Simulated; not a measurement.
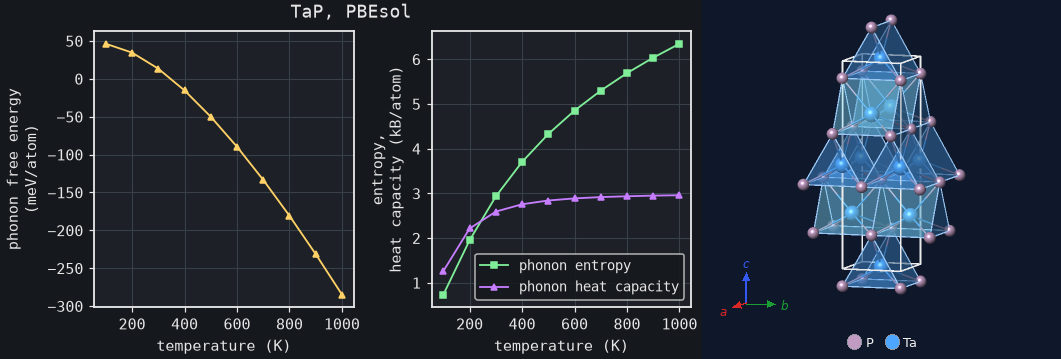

The picture above shows the phonon free energy, phonon entropy and phonon heat capacity against temperature for TaP, space group I4_1md (No. 109). The conventional cell is drawn beside the plot.

Cell as given: a = 6.105 Å, b = 6.105 Å, c = 6.105 Å, α = 148.55°, β = 148.55°, γ = 45.08°; 4 atoms.

How it was computed, with an electronic-structure code: plane-wave density functional theory, PAW datasets, Gaussian smearing 0.15 eV: harmonic lattice thermodynamics at fixed volume from displacements in the supercell given; kB is Boltzmann's constant. Level: PBEsol, no spin polarisation.

- PAW set: soft_2
- wave cutoff: 420 eV
- k mesh of unit cell: 14×14×14
- supercell: (2, 2, 2)

**What does the phonon free energy do across the range?**

It falls from 46 meV/atom at temperature 100 K to −285 meV/atom at 1000 K.

**What does the phonon entropy do across the range?**

It rises from 0.737 kB/atom at temperature 100 K to 6.346 kB/atom at 1000 K.

Caveats: a metal or a gap under 0.1 eV, low and unstable modes depend on mesh and smearing.

The computed values:

```
temperature (K)  phonon free energy (meV/atom)  phonon entropy (kB/atom)  phonon heat capacity (kB/atom)
            100                             46                     0.737                           1.263
            200                             35                     1.952                           2.214
            300                             13                     2.932                           2.592
            400                            -15                     3.703                           2.756
            500                            -50                     4.328                           2.840
            600                            -90                     4.851                           2.887
            700                           -133                     5.298                           2.916
            800                           -181                     5.689                           2.935
            900                           -231                     6.035                           2.949
           1000                           -285                     6.346                           2.958
```

Run time: the PBEsol phonon run behind this took 8.7 min of wall time on 4 threads of AMD EPYC 9R45 (Zen 5), with a peak memory of 6.4 GiB. Command: `dft run input.yaml --threads 4 --pin off --max-ram 7168MiB --backend cpu --events-out ev --progress --plain --runs-dir out`. The host was shared with other jobs. The program was a development build.
